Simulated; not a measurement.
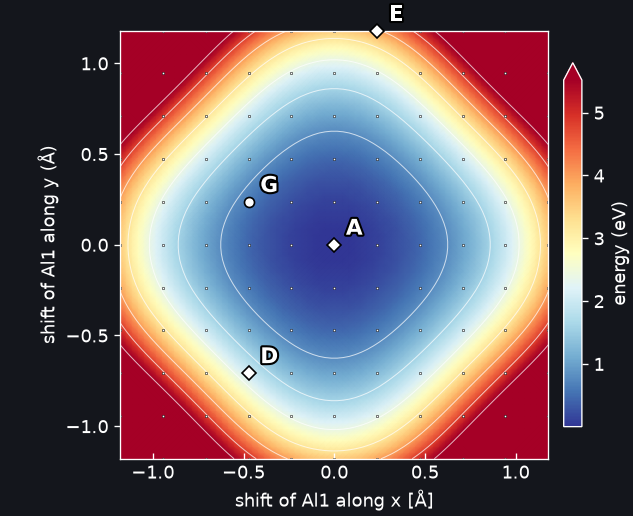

Al (Im-3m, No. 229; 8 atoms in the cell). 
- One atom moved over a plane, all else fixed (x, y and z along the cube axes).
- The first coordinate is: shift of Al1 along x; the second: shift of Al1 along y.
- Nothing is relaxed (all other atoms fixed).
- The scan uses an 11 × 11 grid; 21 points were computed and 100 follow by symmetry.
- Points are written as (first, second).
- Energies are in eV per cell, from the lowest grid point.
- Level of theory: DFT PBE, scalar-relativistic, plane waves, PAW. Settings: cutoff 420 eV, k-mesh 10×10×10, gaussian smearing 0.15 eV, no spin polarisation.

In the figure: a smooth colour map with a few white contour lines, dots at the grid points, one colour for all values above the top of the scale, lettered points. Between grid points the surface is interpolated.

Q: Is A the lowest point of the computed grid?

A: Yes. A, at (0.000 Å, 0.000 Å), has the lowest energy of the grid.

Q: Rank the lettered points by energy, lowest first.

A: A (0.0 eV), G (0.6 eV), D (2.0 eV), E (3.9 eV).

PAW datasets: the set soft_1.

Timing: the run behind this (8 atoms in its input) took 4.3 min (wall time) on 4 threads of AMD EPYC 7R43 (Zen 3). The command was `dft run input.yaml --threads 4 --pin off --max-ram 8192MiB --backend cpu --events-out ev --progress --plain --runs-dir out`. The host was shared, so the time is rough. The program was a development build.
